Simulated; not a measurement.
Take the following structure.

```yaml
crystal:
  lattice:
    - [-1.22812, 2.12646, 0.00000]
    - [-1.22812, -2.12646, 0.00000]
    - [0.00000, 0.00000, 17.23111]
  atoms:
    - { symbol: C, position: [0.91668, 0.08332, 0.19026] }
    - { symbol: C, position: [0.91668, 0.08332, 0.60320] }
    - { symbol: C, position: [0.41668, 0.58332, 0.80974] }
    - { symbol: C, position: [0.41668, 0.58332, 0.39680] }
    - { symbol: C, position: [0.08332, 0.91668, 0.80974] }
    - { symbol: C, position: [0.08332, 0.91668, 0.39680] }
    - { symbol: C, position: [0.58332, 0.41668, 0.19026] }
    - { symbol: C, position: [0.58332, 0.41668, 0.60320] }
```

Summarise the structure in words.

Answer. The element is carbon. The cell holds eight atoms. Each C atom is coordinated by three C in a trigonal planar arrangement at 1.42 Å. The contacts within bonding distance build C layers parallel to (001).

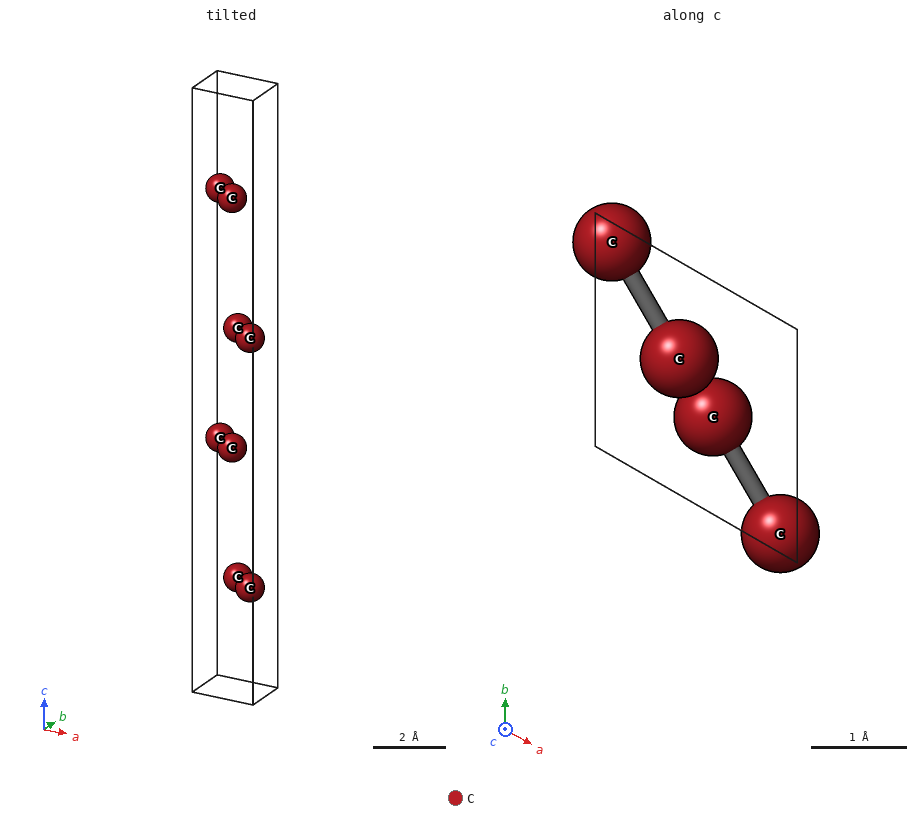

View slightly off an axis and along the c axis, drawn as a ball-and-stick model. The frame is the simulation cell; atoms at its boundary are shown with their periodic copies. Colours: carbon red.

It goes back to a structure listed in the Materials Project. The crystal was then opened or pressed together across a cut. The program was used for an electronic-structure calculation on it.

Cost: the r2SCAN single point behind this (8 atoms in its input) took 1.9 min on 2 threads of Intel Xeon at 2.5 GHz (Skylake/Cascade Lake), with a peak memory of 1.1 GiB. Command: `dft run input.yaml --threads 2 --pin off --max-ram 5120MiB --backend cpu --events-out ev --progress --plain --runs-dir out`. The host was shared, so the time is rough. The program was a development build.
